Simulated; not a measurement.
```
Y Co
1.0
     4.94200    0.00000    0.00000
    -2.47100    4.27990    0.00000
     0.00000    0.00000    3.97600
Y Co
1 5
Direct
  0.00000 0.00000 0.00000
  0.33333 0.66667 0.00000
  0.66667 0.33333 0.00000
  0.50000 0.00000 0.50000
  0.50000 0.50000 0.50000
  0.00000 0.50000 0.50000
```

Space group P6/mmm; computed pressure about −9 GPa in this cell; spin-polarised.

Computed with DFT PBEsol, scalar-relativistic, plane waves, PAW.

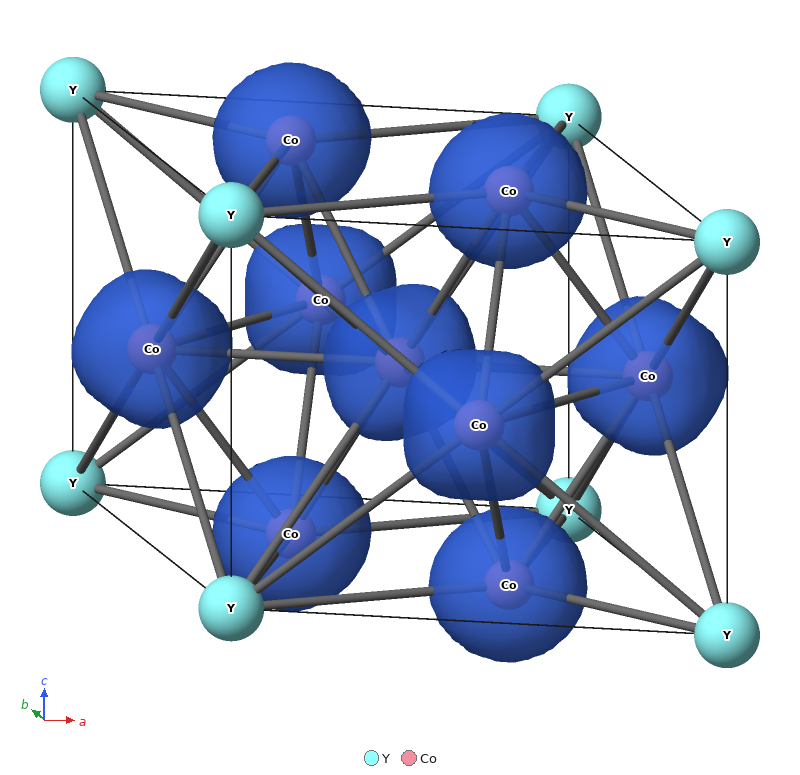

YCo₅. Isosurfaces of the magnetisation density (up minus down) at +0.15 (blue) and −0.15 e/Å³ (red), seen slightly off an axis. Sticks mark near contacts.

The density is the valence pseudo-density of a PAW calculation; it isn't the true density close to the nuclei.

Which atoms carry the moments, and with what signs?

The largest spin moments sit on Co: +1.6 μB (×5) in one cell of 6 atoms, with smaller moments on other sites: Y (up to −0.18 μB): parallel main moments in this solution. The cell of the calculation (6 atoms) carries 7.2 μB of net spin moment. Only one sign reaches the isovalue.

Cost: a run of the PBEsol single point behind this (6 atoms in its input) took 34 s of wall time on 2 threads of Intel Xeon 6975P-C (Granite Rapids), with a peak memory of 1.1 GiB. The host was shared, and the program was a development build.
